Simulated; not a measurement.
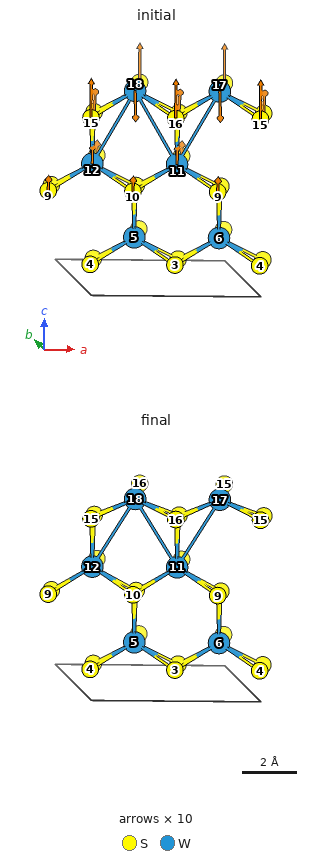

The structure of a slab of composition WS2 (cut from the R3m phase) before (top) and after (bottom) a constrained relaxation, at one scale. The orange arrows give the displacements, 10 times their true length.

Style: ball-and-stick. Shown: the cell of the calculation, outlined in the plane, without the vacuum, slightly off an axis.

Case: clean slab, lower half held. The slab is the (1 0 1) face of WS2. 8 atoms are held fixed.

The calculation used DFT PBE+D3(BJ), scalar-relativistic, plane waves, PAW.

Input file:
```yaml
crystal:
  lattice:
    - [6.3144062686, 0.0, 0.0]
    - [-1.5786015672, 6.1076900912, 0.0]
    - [0.0, 0.0, 23.5431741842]
  atoms:
    - { symbol: S, position: [0.5752892149, 0.3011568596, 0.3610388274] }
    - { symbol: S, position: [0.0752892149, 0.3011568596, 0.3610388274] }
    - { symbol: S, position: [0.4479885923, 0.7919543692, 0.3809743379] }
    - { symbol: S, position: [0.9479885923, 0.7919543692, 0.3809743379] }
    - { symbol: W, position: [0.2671812128, 0.0687248511, 0.4092891044] }
    - { symbol: W, position: [0.7671812128, 0.0687248511, 0.4092891044] }
    - { symbol: S, position: [0.8419897768, 0.3679591071, 0.4758748615] }
    - { symbol: S, position: [0.3419897768, 0.3679591071, 0.4758748615] }
    - { symbol: S, position: [0.7146891542, 0.8587566167, 0.495810372] }
    - { symbol: S, position: [0.2146891542, 0.8587566167, 0.495810372] }
    - { symbol: W, position: [0.5338817747, 0.1355270986, 0.5241251385] }
    - { symbol: W, position: [0.0338817747, 0.1355270986, 0.5241251385] }
    - { symbol: S, position: [0.1086903387, 0.4347613546, 0.5907108956] }
    - { symbol: S, position: [0.6086903387, 0.4347613546, 0.5907108956] }
    - { symbol: S, position: [0.9813897161, 0.9255588642, 0.6106464061] }
    - { symbol: S, position: [0.4813897161, 0.9255588642, 0.6106464061] }
    - { symbol: W, position: [0.8005823365, 0.2023293461, 0.6389611726] }
    - { symbol: W, position: [0.3005823365, 0.2023293461, 0.6389611726] }
basis:
  ecutwfc: 420
kpoints:
  mp_grid: { grid: [5, 5, 1] }
hamiltonian:
  xc: pbe
  dispersion: d3bj
scf:
  occupations: { method: gaussian, width: 0.05 }
output:
  forces: true
  eigenvalues: true
relax:
  adjacent_minimum: "off"
  f_tol: 0.03
  max_steps: 70
  constraints: [{ sites: [0, 1, 2, 3, 4, 5, 6, 7] }]
efield:
  axis: 3
  dipole_correction: true
  ramp_width: 0.04
```

Run as
```bash
dft run input.yaml --threads 4 --pin off --max-ram 10240MiB --backend cpu --events-out ev --progress --plain --runs-dir out
```

Describe what moved and what it gained.

The largest moves, 0.15 Å, are those of S13, S14, S15, S16, W17 and W18. S15 goes at 12° to the normal (+c side). By element the largest moves are S 0.15 Å, W 0.15 Å. The cell doesn't change. Among the contacts that change: W11–W17 3.157 → 2.985 Å, W11–S16 2.407 → 2.480 Å, W5–W11 3.157 → 3.224 Å, W11–S14 2.408 → 2.470 Å. Among the angles between lasting bonds that change: S13–W17–S16 135.5° → 147.0°, W11–W17–S15 90.0° → 96.5°, W11–W17–S13 90.0° → 96.3°. Over 3 accepted moves (4 points after the start) the energy falls by 0.413 eV per cell of the calculation. Largest force component left free by the constraints: 1.8 eV/Å at the start, 0.028 eV/Å at the end. The line search rejected the trial step at point 3 of the run, counted from 0.

Run time: a run of the PBE+D3(BJ) relaxation behind this (18 atoms in its input) took 93 s (wall time) on 4 threads of Intel Xeon 6975P-C (Granite Rapids), with a peak memory of 2.4 GiB. The host was shared, and the program was a development build.
